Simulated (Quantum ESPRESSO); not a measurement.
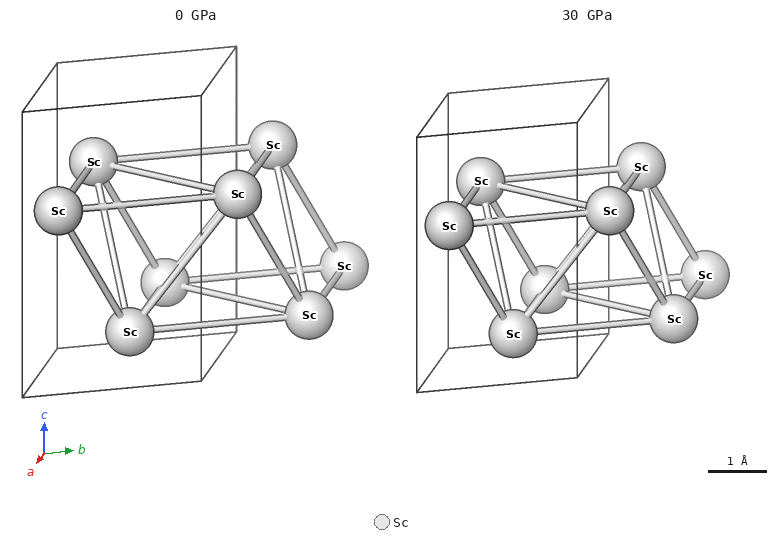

Crystalline Sc (set up in P6_3/mmc), relaxed (cell and atoms) at several target pressures. The picture shows the first and the last member. Style: ball-and-stick. Shown: the cell of the calculation, repeated 2 × 2 × 1 with one cell outlined, slightly off an axis.

Computed with Quantum ESPRESSO 7.5: PBE, SSSP 1.3 efficiency PBE. Set-up: plane-wave cutoff 938.8 eV; k-point mesh 9 × 9 × 5; occupations fermi-dirac; smearing width 0.05 eV; no spin polarisation.

```csv
pressure (GPa),volume (Å³/atom),a (Å),c (Å)
0,24.690,3.319,5.176
2,23.847,3.282,5.112
5,?,?,?
10,21.349,3.168,4.911
20,19.261,3.063,4.741
30,17.690,2.972,4.626
```

> Estimate the missing row from the others, and compare with the calculation.

Murnaghan's form V = V₀(1 + B′P/B₀)^(−1/B′), with V₀ = 24.690 Å³ from the row at zero pressure, fits the other rows with B₀ = 56.8 GPa and B′ = 2.60 (largest miss 0.032 Å³). At 5 GPa it gives 24.690 × (1 + 2.60 × 5/56.8)^(−1/2.60) = 22.808 Å³ per atom. The calculation gives 22.776 Å³/atom (a = 3.235 Å, c = 5.027 Å). The estimate is 0.032 Å³/atom too high. From the first member to the last: Sc–Sc 3.319 → 2.972 Å, Sc–Sc 3.220 → 2.880 Å.

The whole series:

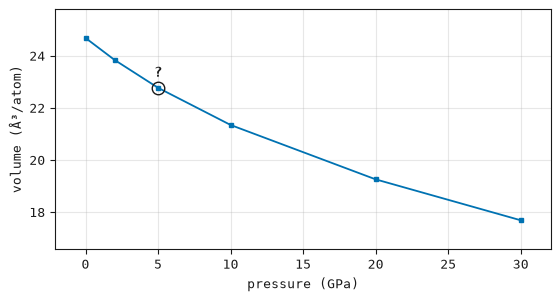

Whether another phase lies lower wasn't checked.

Timing: 6 timed runs behind this (PBE cell relaxation; inputs of 2 atoms) needed 2.8 to 3.4 min of wall time each (median 3.2 min), on one thread of Arm Neoverse V2. Launch command: `OMP_NUM_THREADS=1 pw.x -in pw.in > pw.out`. The hosts were shared with other jobs.
